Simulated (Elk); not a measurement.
System: bcc W, space group Im-3m, 1 atom in the primitive cell. The cell is scaled at fixed shape and fractional positions; at the middle volume, cubic a = 3.165 Å. Level of theory: PBEsol, all-electron APW+lo, no spin polarisation, no spin-orbit coupling, 12×12×12 k mesh, Fermi-Dirac smearing of 0.05 eV; code Elk 11.2.3 (patched build).

It is a metal. At 15.85 Å³/atom some levels near the Fermi level are Γ double above at +2.31 eV, N single above at +0.80 eV, Γ triple below at −1.16 eV and Γ band bottom at −9.57 eV (named by k point, degeneracy and side).

### How does each level move against the Fermi level from 14.90 Å³/atom to 16.80 Å³/atom?

Γ double above goes from +2.38 to +2.20 eV, N single above goes from +0.97 to +0.65 eV, Γ triple below goes from −1.34 to −1.04 eV and Γ band bottom goes from −9.97 to −9.21 eV. The Fermi level lies 9.97 eV above the band bottom at the smallest volume and 9.21 eV at the largest, a power law of about V^−0.67.

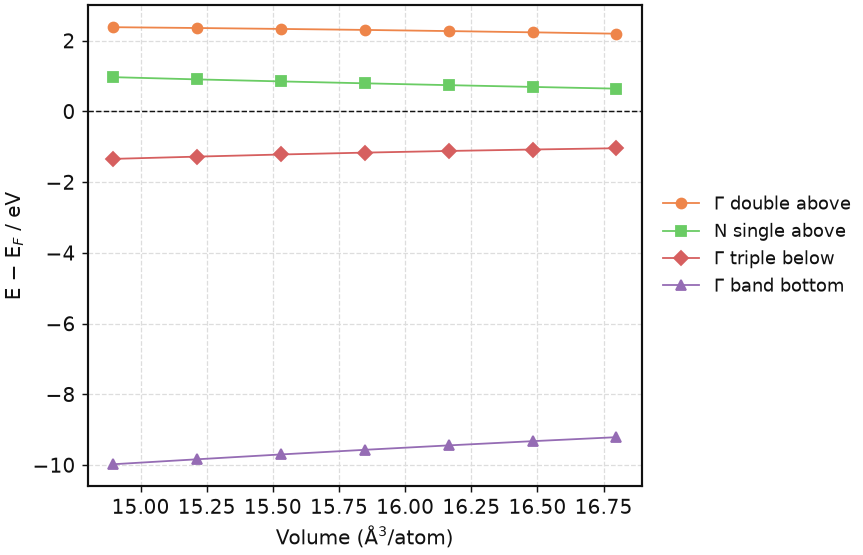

Levels at named k points against volume, from the Fermi level of each run. Each is named by its point, its degeneracy (spin aside) and its side of the Fermi level at the middle volume, where it is the nearest level on that side; the band bottom is the lowest valence level above the core-like shells.

| volume | Γ double above (eV) | N single above (eV) | Γ triple below (eV) | Γ band bottom (eV) |
| --- | --- | --- | --- | --- |
| 14.90 Å³/atom | 2.38 | 0.97 | −1.34 | −9.97 |
| 15.21 Å³/atom | 2.36 | 0.91 | −1.28 | −9.84 |
| 15.53 Å³/atom | 2.33 | 0.85 | −1.22 | −9.70 |
| 15.85 Å³/atom | 2.31 | 0.80 | −1.16 | −9.57 |
| 16.16 Å³/atom | 2.27 | 0.74 | −1.12 | −9.44 |
| 16.48 Å³/atom | 2.24 | 0.69 | −1.07 | −9.32 |
| 16.80 Å³/atom | 2.20 | 0.65 | −1.04 | −9.21 |

Spin-orbit coupling is left out, which matters for W. Total energies stand somewhat high, since the linearisation energies lie far from the occupied levels. The Fermi level is that of this mesh and smearing.

Run times: 7 timed runs behind this (PBEsol equation of state) needed 13 to 14 s of wall time each (median 14 s), on 4 threads of Arm Neoverse V2. Launch command: `OMP_NUM_THREADS=4 elk`. The hosts were shared with other jobs.
